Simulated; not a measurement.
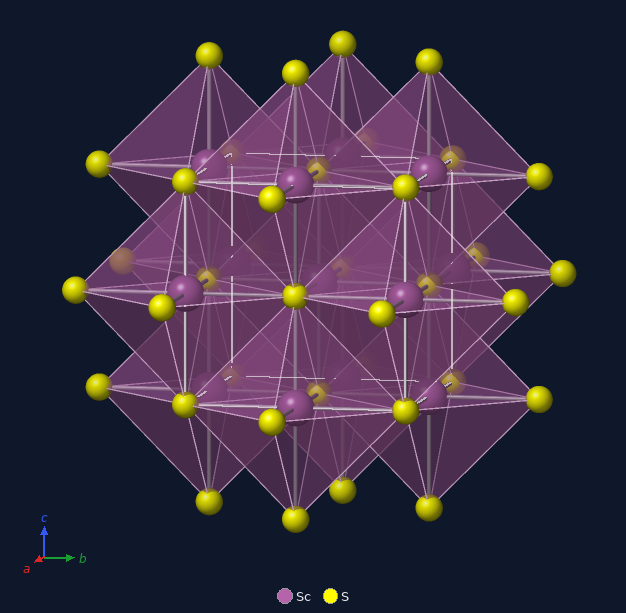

Figure: polyhedral view slightly off an axis. The box is the conventional unit cell; atoms on or close to its faces, edges and corners are drawn wherever they repeat. Some neighbours outside the box are added. Cell: a = 5.22 Å, b = 5.22 Å, c = 5.22 Å, α = 90.00°, β = 90.00°, γ = 90.00°.

Provenance: a structure as deposited in the Crystallography Open Database. Earlier steps of the study may have refined or changed the cell and positions. It was run through an electronic-structure code as a DFT input.

Question: Summary of the structure:

Answer: It has the composition ScS. The atoms follow space group Fm-3m (No. 225); the Bravais lattice is face-centred cubic. Its structure type: rock salt (NaCl type). The cell has 8 atoms, namely 4 Sc, 4 S. The polyhedra are ScS6 octahedra; they share corners and edges. Each Sc is bonded to six S in an octahedral arrangement at about 2.6 Å. The coordination shell of S holds six Sc in an octahedral arrangement at about 2.6 Å.

Level of theory: DFT LDA, scalar-relativistic, plane waves, PAW. Settings were plane-wave cutoff 420 eV, k-points about 0.15 Å⁻¹ apart, Gaussian smearing of 0.1 eV, no spin polarisation.

Question: Metal or not?

Answer: No gap: in this calculation bands cross the Fermi level.

Question: How charged are the atoms, by the Bader scheme?

Answer: Sc +1.49 e; S -1.49 e.

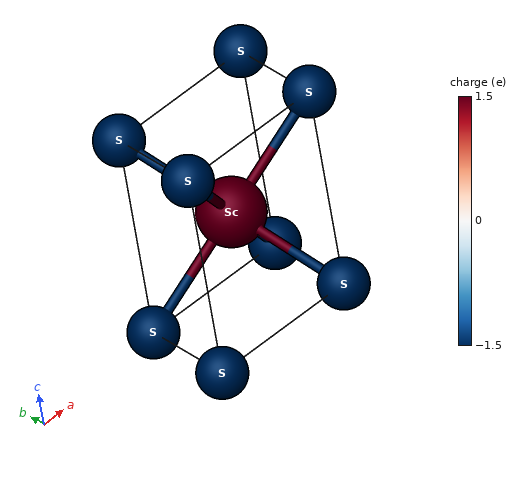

The atoms coloured by those charges. The run's cell of 2 atoms is drawn, so axes and origin can differ from the first picture.

Question: Are forces and stress small enough to call this relaxed?

Answer: No. All forces vanish to within 0.01 eV/Å. The pressure is -7.1 GPa, so the cell would contract.

Timing: a run of the LDA single point behind this (2 atoms in its input) needed 18 s of wall time on one thread of Arm Neoverse V1. The command was `dft run input.yaml --threads 1 --pin off --max-ram 2560MiB --backend cpu --events-out ev --progress --plain --runs-dir out`. The host was shared with other jobs. The program was a development build.
